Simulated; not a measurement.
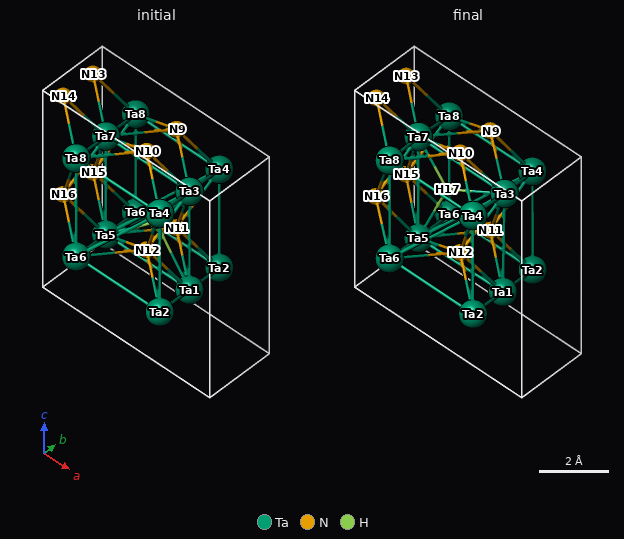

The structure of a defect cell of composition Ta8HN8 before (left) and after (right) a relaxation, at one scale.

A ball-and-stick model of the cell of the calculation, reduced to other axes (origin shifted), seen slightly off an axis. Lengths and directions refer to the drawn axes.

Case: H interstitial, charge +0, atoms relaxed.

Theory: DFT PBE, scalar-relativistic, plane waves, PAW. Settings: plane-wave cutoff 420 eV; k-point mesh 4 × 5 × 5; occupations gaussian; smearing width 0.1 eV; mesh shifted by (0.5, 0, 0); no spin polarisation; atoms relaxed in a fixed cell; force threshold 0.02 eV/Å; at most 60 steps.

Q: What changed between the two?

A: After 7 geometry steps the energy has fallen by 3.715 eV per cell of the calculation. Largest force component: 5.7 eV/Å at the start, 0.0033 eV/Å at the end. The atom that moves furthest is H17 (1.13 Å along [−1 0 1]). By element the largest moves are H 1.13 Å, Ta 0.11 Å, N 0.09 Å. The lattice vectors keep their values. Near-neighbour distances that change, for instance: Ta1–H17 2.212 → 3.407 Å, Ta7–H17 2.902 → 1.755 Å, Ta3–H17 1.420 → 1.755 Å, Ta5–H17 1.610 → 1.755 Å. New near contacts form, among them: Ta7–H17 (2.90 → 1.76 Å). Bond angles that change, for instance: Ta3–H17–Ta5 153.5° → 120.0°. The run took 2.8 min on 4 threads of Oxide Virtual Turin-like Processor (Zen 5) (shared host), peak memory 1 GiB.

Limits of the set-up: the cell has an odd number of electrons but was run without spin polarisation; the periodic images lie only 5.8 Å apart, so the values are limited by the cell's size.
